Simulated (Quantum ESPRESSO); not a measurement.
# Projected density-of-states run, with input and output: CdS (part 2 of 2)

CdS (P1, 4 atoms in the cell); Kohn-Sham DFT of a periodic cell, PBE with rVV10, GBRV 1.5 PBE, no spin polarisation (Quantum ESPRESSO 7.5); cutoff 612.26 eV, 5×6×2 k-mesh, fermi-dirac of 0.136 eV. The structure derives from a Materials Project entry.

Geometry of the input (Å; fractional positions):
```
4.2511  0.1626  -0.1618
-1.9847  3.4811  0.4204
-0.4406  1.0679  12.0379
Cd 0.9985  0.9993  0.2200
Cd 0.0011  0.9998  0.7214
S  0.6656  0.3341  0.2180
S  0.6681  0.3335  0.7177
```

**Log, continued**
```
   -11.4393 -11.4361  -7.4027  -7.4026  -7.3086  -7.3065  -6.8753  -6.8740
    -6.8229  -6.8209  -6.5474  -6.5401  -1.1579  -1.1305  -0.8549  -0.6760
    -0.2272  -0.2156   3.0240   3.3957   4.9209   5.6921   6.5515   7.0169
     7.2006   8.1470

          k = 0.1968-0.0719-0.1632 (  6208 PWs)   bands (ev):

   -11.4389 -11.4365  -7.4027  -7.4026  -7.3086  -7.3065  -6.8752  -6.8740
    -6.8229  -6.8209  -6.5447  -6.5428  -1.1527  -1.1398  -0.7897  -0.7416
    -0.2271  -0.2157   3.1484   3.2515   5.1592   5.3315   6.9042   6.9382
     7.4540   7.9091

          k = 0.3918 0.2240-0.0055 (  6158 PWs)   bands (ev):

   -11.2404 -11.2381  -7.2217  -7.2207  -7.0976  -7.0962  -6.9256  -6.9237
    -6.8424  -6.8412  -6.5583  -6.5553  -3.1878  -3.1602  -0.6142  -0.6118
    -0.2597  -0.1391   4.3551   4.4002   4.6974   5.3460   6.2455   7.5367
     7.5574   7.7170

          k = 0.3843 0.2414-0.1842 (  6173 PWs)   bands (ev):

   -11.2400 -11.2386  -7.2217  -7.2207  -7.0974  -7.0964  -6.9247  -6.9246
    -6.8424  -6.8412  -6.5573  -6.5563  -3.1745  -3.1738  -0.6140  -0.6120
    -0.2036  -0.1974   4.4317   4.4661   4.8279   4.8551   6.8529   6.9383
     7.7418   7.7730

          k = 0.3834 0.4253-0.0237 (  6188 PWs)   bands (ev):

   -11.1778 -11.1760  -7.2085  -7.2078  -7.0087  -7.0070  -6.9342  -6.9326
    -6.8601  -6.8590  -6.4319  -6.4303  -3.3549  -3.3299  -1.4585  -1.4546
    -0.0388   0.0493   4.3948   5.1405   5.3903   5.6009   6.6634   7.3765
     7.6811   7.8806

          k = 0.3759 0.4426-0.2023 (  6186 PWs)   bands (ev):

   -11.1774 -11.1763  -7.2085  -7.2078  -7.0085  -7.0072  -6.9336  -6.9331
    -6.8601  -6.8590  -6.4317  -6.4305  -3.3458  -3.3392  -1.4596  -1.4535
    -0.0076   0.0170   4.5977   4.7945   5.4878   5.5446   6.8975   7.1658
     7.9331   8.0087

          k = 0.3750 0.6265-0.0418 (  6205 PWs)   bands (ev):

   -11.1411 -11.1387  -7.1440  -7.1408  -7.0279  -7.0267  -6.9548  -6.9537
    -6.8610  -6.8593  -6.2468  -6.2459  -3.2394  -3.2214  -2.1827  -2.1723
     0.1082   0.1695   4.6649   5.1503   5.4745   5.5939   7.0541   7.2381
     7.7629   8.2245

          k = 0.3676 0.6438-0.2205 (  6203 PWs)   bands (ev):

   -11.1410 -11.1388  -7.1439  -7.1409  -7.0279  -7.0268  -6.9545  -6.9540
    -6.8609  -6.8593  -6.2467  -6.2460  -3.2328  -3.2280  -2.1807  -2.1742
     0.1304   0.1463   4.8196   4.9354   5.5132   5.5802   7.2125   7.2642
     7.8829   7.9105

          k = 0.4170-0.3797 0.0489 (  6199 PWs)   bands (ev):

   -11.1652 -11.1613  -7.1319  -7.1287  -7.0219  -7.0181  -6.9729  -6.9714
    -6.8378  -6.8360  -6.3209  -6.3197  -3.3570  -3.3396  -1.4738  -1.4691
     0.0376   0.0987   4.1175   4.2325   4.6376   5.1894   6.9334   7.4237
     7.9586   8.2526

          k = 0.4095-0.3623-0.1297 (  6195 PWs)   bands (ev):

   -11.1651 -11.1614  -7.1319  -7.1287  -7.0219  -7.0181  -6.9725  -6.9717
    -6.8378  -6.8360  -6.3209  -6.3198  -3.3511  -3.3456  -1.4741  -1.4688
     0.0555   0.0793   4.1631   4.1967   4.8203   4.9463   6.9116   7.4653
     8.1853   8.2319

          k = 0.4086-0.1784 0.0308 (  6198 PWs)   bands (ev):

   -11.2274 -11.2232  -7.2090  -7.2083  -7.0887  -7.0873  -6.9495  -6.9477
    -6.8358  -6.8338  -6.4255  -6.4220  -2.8799  -2.8604  -1.1738  -1.1671
    -0.1996  -0.0989   3.9115   4.0999   4.7190   5.4448   6.3517   7.5816
     8.2188   8.3068

          k = 0.4011-0.1611-0.1479 (  6207 PWs)   bands (ev):

   -11.2273 -11.2233  -7.2090  -7.2083  -7.0887  -7.0873  -6.9492  -6.9480
    -6.8358  -6.8338  -6.4248  -6.4227  -2.8747  -2.8656  -1.1732  -1.1676
    -0.1750  -0.1249   3.9612   4.0366   4.9160   5.1286   6.6160   7.3798
     8.2873   8.4672

          k = 0.4002 0.0228 0.0126 (  6172 PWs)   bands (ev):

   -11.2659 -11.2626  -7.2879  -7.2828  -7.1172  -7.1136  -6.9167  -6.9147
    -6.8476  -6.8452  -6.4973  -6.4929  -2.6739  -2.6488  -1.0732  -1.0651
    -0.3461  -0.2151   4.4989   4.6346   5.0521   5.6418   6.3958   7.0285
     7.4200   7.9228

          k = 0.3927 0.0401-0.1660 (  6182 PWs)   bands (ev):

   -11.2657 -11.2628  -7.2879  -7.2828  -7.1171  -7.1136  -6.9165  -6.9149
    -6.8476  -6.8452  -6.4956  -6.4946  -2.6662  -2.6568  -1.0734  -1.0650
    -0.2965  -0.2666   4.5414   4.5992   5.2175   5.3549   6.6939   6.8309
     7.6542   7.7429

     the Fermi energy is     1.2407 ev

!    total energy              =    -277.35683592 Ry
     estimated scf accuracy    <          7.0E-10 Ry
     smearing contrib. (-TS)   =      -0.00014305 Ry
     internal energy E=F+TS    =    -277.35669288 Ry

     The total energy is F=E-TS. E is the sum of the following terms:
     one-electron contribution =    -189.23810788 Ry
     hartree contribution      =     114.73733165 Ry
     xc contribution           =     -95.22005206 Ry
     ewald contribution        =    -107.63586458 Ry

     convergence has been achieved in  10 iterations

     negative rho (up, down):  4.489E-02 0.000E+00

     Forces acting on atoms (cartesian axes, Ry/au):

     atom    1 type  1   force =     0.02979338    0.00987475    0.00005661
     atom    2 type  1   force =     0.03160240    0.00660016   -0.00023880
     atom    3 type  2   force =    -0.02979810   -0.00987112   -0.00008373
     atom    4 type  2   force =    -0.03159768   -0.00660379    0.00026592

     Total force =     0.063679     Total SCF correction =     0.000107

     Computing stress (Cartesian axis) and pressure

     negative rho (up, down):  4.489E-02 0.000E+00
          total   stress  (Ry/bohr**3)                   (kbar)     P=        9.50
   0.00005468  -0.00017791  -0.00001788            8.04      -26.17       -2.63
  -0.00017791   0.00016549   0.00002855          -26.17       24.34        4.20
  -0.00001788   0.00002855  -0.00002641           -2.63        4.20       -3.88

=------------------------------------------------------------------------------=
   JOB DONE.
=------------------------------------------------------------------------------=
```

**File nscf.out**
```
This program is part of the open-source Quantum ESPRESSO suite
     for quantum simulation of materials; please cite
         "P. Giannozzi et al., J. Phys.:Condens. Matter 21 395502 (2009);
         "P. Giannozzi et al., J. Phys.:Condens. Matter 29 465901 (2017);
         "P. Giannozzi et al., J. Chem. Phys. 152 154105 (2020);
          URL
     in publications or presentations arising from this work. More details at

     IMPORTANT: XC functional enforced from input :
     Exchange-correlation= SLA+PW+PBX+PBC+VV10
                           (   1   4   3   4  26   0   0)
     Any further DFT definition will be discarded
     Please, verify this is what you really want

     Atomic positions and unit cell read from directory:
     ./tmp/pwscf.save/

     [opt_tetra]  Optimized tetrahedron method is used.

     G-vector sticks info
     --------------------
     sticks:   dense  smooth     PW     G-vecs:    dense   smooth      PW
     Sum        1555     783    233               140233    49625    8233

     Using Slab Decomposition

     bravais-lattice index     =            0
     lattice parameter (alat)  =       8.0451  a.u.
     unit-cell volume          =    1215.9575 (a.u.)^3
     number of atoms/cell      =            4
     number of atomic types    =            2
     number of electrons       =        36.00
     number of Kohn-Sham states=           26
     kinetic-energy cutoff     =      45.0000  Ry
     charge density cutoff     =     360.0000  Ry
     Exchange-correlation= SLA+PW+PBX+PBC+VV10
                           (   1   4   3   4  26   0   0)

     celldm(1)=   8.045051  celldm(2)=   0.000000  celldm(3)=   0.000000
     celldm(4)=   0.000000  celldm(5)=   0.000000  celldm(6)=   0.000000

     crystal axes: (cart. coord. in units of alat)
               a(1) = (   0.998547   0.038204  -0.037995 )
               a(2) = (  -0.466188   0.817694   0.098738 )
               a(3) = (  -0.103506   0.250837   2.827627 )

     reciprocal axes: (cart. coord. in units 2 pi/alat)
               b(1) = (  0.979499  0.560107 -0.013832 )
               b(2) = ( -0.050341  1.207407 -0.108951 )
               b(3) = (  0.014919 -0.034635  0.357272 )

     PseudoPot. # 1 for Cd read from file:
     cd_pbe_v1.uspp.F.UPF
     Pseudo is Ultrasoft + core correction, Zval = 12.0
     Generated by new atomic code, or converted to UPF format
     Using radial grid of  889 points,  6 beta functions with:
                l(1) =   0
                l(2) =   0
                l(3) =   1
                l(4) =   1
                l(5) =   2
                l(6) =   2
     Q(r) pseudized with  6 coefficients,  rinner =    1.000   1.000   1.000
                                                       1.000   1.000

     PseudoPot. # 2 for S  read from file:
     s_pbe_v1.4.uspp.F.UPF
     Pseudo is Ultrasoft + core correction, Zval =  6.0
     Generated by new atomic code, or converted to UPF format
     Using radial grid of  907 points,  6 beta functions with:
                l(1) =   0
                l(2) =   0
                l(3) =   1
                l(4) =   1
                l(5) =   2
                l(6) =   2
     Q(r) pseudized with  8 coefficients,  rinner =    1.300   1.300   1.300
                                                       1.300   1.300

     atomic species   valence    mass     pseudopotential
     Cd               12.00   112.41400     Cd( 1.00)
     S                 6.00    32.06000     S ( 1.00)

     No symmetry found

   Cartesian axes

     site n.     atom                  positions (alat units)
         1        Cd     tau(   1) = (   0.5084401   0.9104363   0.6827881  )
         2        Cd     tau(   2) = (  -0.5396488   0.9985590   2.1384297  )
         3        S      tau(   3) = (   0.4863066   0.3532611   0.6240924  )
         4        S      tau(   4) = (   0.4373984   0.4782262   2.0367943  )

     number of k points=   109 (tetrahedron method)

     Number of k-points >= 100: set verbosity='high' to print them.

     Dense  grid:   140233 G-vectors     FFT dimensions: (  50,  45, 144)

     Smooth grid:    49625 G-vectors     FFT dimensions: (  36,  36, 100)

     The potential is recalculated from file :
     ./tmp/pwscf.save/charge-density

     negative rho (up, down):  4.489E-02 0.000E+00

Carrying out rVV10 run using the following parameters:
Nqs =      20    Nr_points =    1024   r_max =   100.000
b_value =  6.30000    beta =  0.00901
     q_mesh =  0.00010000  0.00030000  0.00058939  0.00100810
               0.00161396  0.00249058  0.00375900  0.00559430
               0.00824984  0.01209221  0.01765183  0.02569619
               0.03733578  0.05417739  0.07854596  0.11380545
               0.16482331  0.23864234  0.34545298  0.50000000

Gradients computed in Reciprocal space

     Starting wfcs are   26 randomized atomic wfcs

     Band Structure Calculation
     Davidson diagonalization with overlap
     c_bands:  1 eigenvalues not converged
     c_bands:  1 eigenvalues not converged
     c_bands:  1 eigenvalues not converged

     ethr =  2.78E-11,  avg # of iterations = 70.1

     End of band structure calculation

     Number of k-points >= 100: set verbosity='high' to print the bands.

     the Fermi energy is     1.0717 ev
     (compare with:     1.2407 eV, computed in scf)

=------------------------------------------------------------------------------=
   JOB DONE.
=------------------------------------------------------------------------------=
```

**File projwfc.out**
```
This program is part of the open-source Quantum ESPRESSO suite
     for quantum simulation of materials; please cite
         "P. Giannozzi et al., J. Phys.:Condens. Matter 21 395502 (2009);
         "P. Giannozzi et al., J. Phys.:Condens. Matter 29 465901 (2017);
         "P. Giannozzi et al., J. Chem. Phys. 152 154105 (2020);
          URL
     in publications or presentations arising from this work. More details at

     ./tmp/pwscf.save/

     IMPORTANT: XC functional enforced from input :
     Exchange-correlation= PBE-VV10
                           (   0   0   3   4  26   0   0)
     Any further DFT definition will be discarded
     Please, verify this is what you really want

     G-vector sticks info
     --------------------
     sticks:   dense  smooth     PW     G-vecs:    dense   smooth      PW
     Sum        1555     783    233               140233    49625    8233

     Using Slab Decomposition

     negative rho (up, down):  4.489E-02 0.000E+00

Carrying out rVV10 run using the following parameters:
Nqs =      20    Nr_points =    1024   r_max =   100.000
b_value =  6.30000    beta =  0.00901
     q_mesh =  0.00010000  0.00030000  0.00058939  0.00100810
               0.00161396  0.00249058  0.00375900  0.00559430
               0.00824984  0.01209221  0.01765183  0.02569619
               0.03733578  0.05417739  0.07854596  0.11380545
               0.16482331  0.23864234  0.34545298  0.50000000

Gradients computed in Reciprocal space

     Optimized tetrahedron method (read from file)
     [opt_tetra]  Optimized tetrahedron method is used.

     Calling projwave ....

  Problem Sizes
  natomwfc =           26
  nbnd     =           26
  nkstot   =          109
  npwx     =         6236
  nkb      =           72

     Atomic states used for projection
     (read from pseudopotential files):

     state #   1: atom   1 (Cd ), wfc  1 (l=2 m= 1)
     state #   2: atom   1 (Cd ), wfc  1 (l=2 m= 2)
     state #   3: atom   1 (Cd ), wfc  1 (l=2 m= 3)
     state #   4: atom   1 (Cd ), wfc  1 (l=2 m= 4)
     state #   5: atom   1 (Cd ), wfc  1 (l=2 m= 5)
     state #   6: atom   1 (Cd ), wfc  2 (l=0 m= 1)
     state #   7: atom   1 (Cd ), wfc  3 (l=1 m= 1)
     state #   8: atom   1 (Cd ), wfc  3 (l=1 m= 2)
     state #   9: atom   1 (Cd ), wfc  3 (l=1 m= 3)
     state #  10: atom   2 (Cd ), wfc  1 (l=2 m= 1)
     state #  11: atom   2 (Cd ), wfc  1 (l=2 m= 2)
     state #  12: atom   2 (Cd ), wfc  1 (l=2 m= 3)
     state #  13: atom   2 (Cd ), wfc  1 (l=2 m= 4)
     state #  14: atom   2 (Cd ), wfc  1 (l=2 m= 5)
     state #  15: atom   2 (Cd ), wfc  2 (l=0 m= 1)
     state #  16: atom   2 (Cd ), wfc  3 (l=1 m= 1)
     state #  17: atom   2 (Cd ), wfc  3 (l=1 m= 2)
     state #  18: atom   2 (Cd ), wfc  3 (l=1 m= 3)
     state #  19: atom   3 (S  ), wfc  1 (l=0 m= 1)
     state #  20: atom   3 (S  ), wfc  2 (l=1 m= 1)
     state #  21: atom   3 (S  ), wfc  2 (l=1 m= 2)
     state #  22: atom   3 (S  ), wfc  2 (l=1 m= 3)
     state #  23: atom   4 (S  ), wfc  1 (l=0 m= 1)
     state #  24: atom   4 (S  ), wfc  2 (l=1 m= 1)
     state #  25: atom   4 (S  ), wfc  2 (l=1 m= 2)
     state #  26: atom   4 (S  ), wfc  2 (l=1 m= 3)

[... projections at each k point ...]
Lowdin Charges:

     Atom #   1: total charge =  11.7627, s =  0.7553,
     Atom #   1: total charge =  11.7627, p =  1.0662, pz=  0.2364, px=  0.4147, py=  0.4150,
     Atom #   1: total charge =  11.7627, d =  9.9413, dz2=  1.9841, dxz=  1.9964, dyz=  1.9960, dx2-y2=  1.9819, dxy=  1.9828,
     Atom #   2: total charge =  11.7628, s =  0.7555,
     Atom #   2: total charge =  11.7628, p =  1.0661, pz=  0.2364, px=  0.4160, py=  0.4137,
     Atom #   2: total charge =  11.7628, d =  9.9413, dz2=  1.9841, dxz=  1.9964, dyz=  1.9960, dx2-y2=  1.9820, dxy=  1.9827,
     Atom #   3: total charge =   6.2006, s =  1.5698,
     Atom #   3: total charge =   6.2006, p =  4.6308, pz=  1.7574, px=  1.4314, py=  1.4420,
     Atom #   3: total charge =   6.2006, d =  0.0000, dz2=  0.0000, dxz=  0.0000, dyz=  0.0000, dx2-y2=  0.0000, dxy=  0.0000,
     Atom #   4: total charge =   6.2005, s =  1.5701,
     Atom #   4: total charge =   6.2005, p =  4.6304, pz=  1.7569, px=  1.4303, py=  1.4432,
     Atom #   4: total charge =   6.2005, d =  0.0000, dz2=  0.0000, dxz=  0.0000, dyz=  0.0000, dx2-y2=  0.0000, dxy=  0.0000,
     Spilling Parameter:   0.0020

=------------------------------------------------------------------------------=
   JOB DONE.
=------------------------------------------------------------------------------=
```

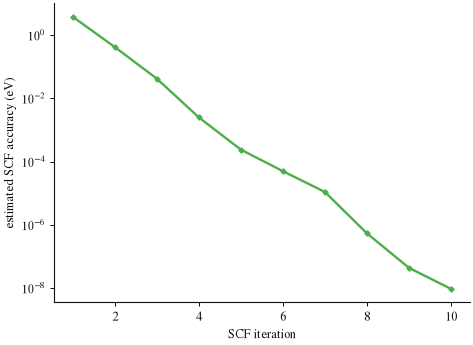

Figure 1. Convergence of the self-consistent field: estimated SCF accuracy against the iteration. The field takes 10 iterations in all.

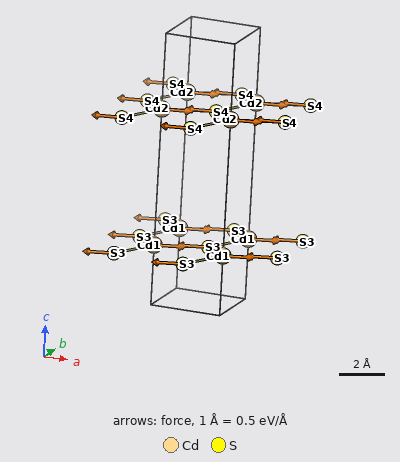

Figure 2. Forces on the atoms as orange arrows (ball-and-stick view of the cell of the calculation, seen slightly off an axis; neighbours outside the cell are drawn fainter; atoms are numbered from 1 in the order of the input). The largest act on Cd2 (0.83 eV/Å); S4 (0.83 eV/Å); S3 (0.81 eV/Å); Cd1 (0.81 eV/Å). The geometry is not a stationary point of this energy.

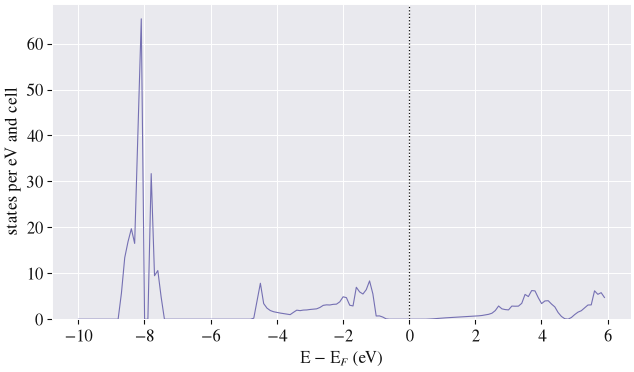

Figure 3. Density of states from the levels on the mesh of the run, whose fine structure reflects that mesh, with energies from the Fermi level of the run. At the top of the window the curve may fall because the computed bands end.

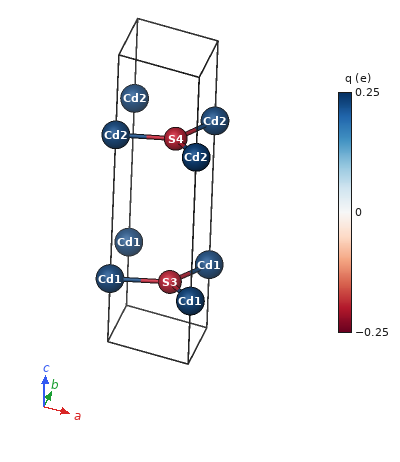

Figure 4. Löwdin charges, as the colour of each atom (ball-and-stick view of the cell of the calculation, seen at an oblique angle; atoms are numbered from 1 in the order of the input). By element: Cd +0.24 and S −0.20 e.

**Key numbers**

```tsv
quantity	value
outcome	converged
space group (tolerance 0.01 Å)	P1 (1)
electrons treated	36
free energy	−3773.6320 eV
Fermi energy	1.241 eV
gap on the k-point mesh	1.25 eV
pressure	0.95 GPa
largest force (length of the vector)	0.830 eV/Å
hardware	1 thread of Intel Xeon (Granite Rapids), 16 GiB of memory available, shared host
wall time	5.6 min
peak memory	0.62 GiB
```

Further notes kept with the run: rVV10 parameter b fitted to another functional; eigenvalues not converged. Notes on the run: negative rho. Points of doubt noted for this run: rvv10 parameter b fitted to another functional.
